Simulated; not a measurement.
```xyz
40
Lattice="8.1325 0.0000 0.0000 -2.7108 7.6674 0.0000 0.0000 0.0000 24.4211" Properties=species:S:1:pos:R:3 pbc="T T T"
Mo    0.9036    1.2779    8.0001
Mo    0.0000    3.8337    8.0001
Mo   -0.9036    6.3895    8.0001
Mo    3.6145    1.2779    8.0001
Mo    2.7108    3.8337    8.0001
Mo    1.8072    6.3895    8.0001
Mo    6.3253    1.2779    8.0001
Mo    5.4217    3.8337    8.0001
Mo    4.5181    6.3895    8.0001
Mo    1.8005    2.5619   10.1340
Mo    0.9082    5.1087   10.1514
Mo   -0.0016    7.6603   10.1396
Mo    4.5225    2.5723   10.1382
Mo    3.6078    5.1156   10.1621
Mo    5.4245    0.0085   10.1379
Mo    7.2286    2.5489   10.1663
Mo   -1.7990    5.1051   10.1284
Mo    5.4195    7.6671   10.1418
Mo    2.7082    3.8316   12.3197
Mo    1.7980    6.3637   12.4506
Mo    3.6035    1.3329   12.2594
Mo    5.4057    3.8278   12.3092
Mo    4.5586    6.3618   12.2662
Mo    6.3137    1.2795   12.3429
Mo    0.0080    3.8178   12.2994
Mo   -0.9092    6.3761   12.2665
Mo    0.8822    1.2704   12.3344
Si    4.2536    0.3098   14.4839
N     2.9129    0.6435   15.5868
C     3.0132    1.8725   16.3682
C     1.5681    0.3141   15.2356
H     5.4227    0.5448   15.3953
H     3.3540    7.2422   13.3884
H     1.5287    6.3212   14.3210
H     2.4533    1.7694   17.3111
H     4.0641    2.0816   16.6061
H     2.6076    2.7413   15.8134
H     0.9045    0.3278   16.1160
H     1.0997    1.0801   14.5264
H    -1.2193    6.9834   14.7711
```

Computed without spin polarisation.

Method: DFT PBE+D3(BJ), scalar-relativistic, plane waves, PAW.

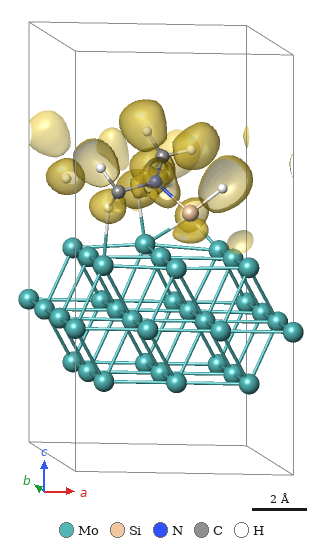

SiMo27H9C2N (slab). Isosurface of the electron localisation function at 0.75 (yellow), seen slightly off an axis. Core shells and regions of very low density are left out. Sticks mark near contacts.

What do the ELF domains correspond to?

At this value the surface marks out nine regions around hydrogen nuclei, one region on N in which the atom's valence shell and bonds are merged and one region wrapped around Si (its valence shell), counted in one cell of 40 atoms. Counts are for one cell; the picture repeats the cell along the surface. Profiles from the grid: C–H (1.10 Å): the ELF climbs to about 1 towards the hydrogen, as it does in any bond to H; a covalent bond by its length. C–N (1.43 Å): the ELF peaks at about 0.90 between the atoms.

Metal or insulator at this level of theory?

It has no gap at the Fermi level at this level of theory.

Timing: the PBE+D3(BJ) relaxation behind this (40 atoms in its input) took 7.4 min (wall time) on 8 threads of Intel Xeon Platinum 8559C (Emerald Rapids), with a peak memory of 7.4 GiB. Command: `dft run input.yaml --threads 8 --pin off --max-ram 20480MiB --backend cpu --events-out ev --progress --plain --runs-dir out`. The host was shared, so the time is rough. The program was a development build.
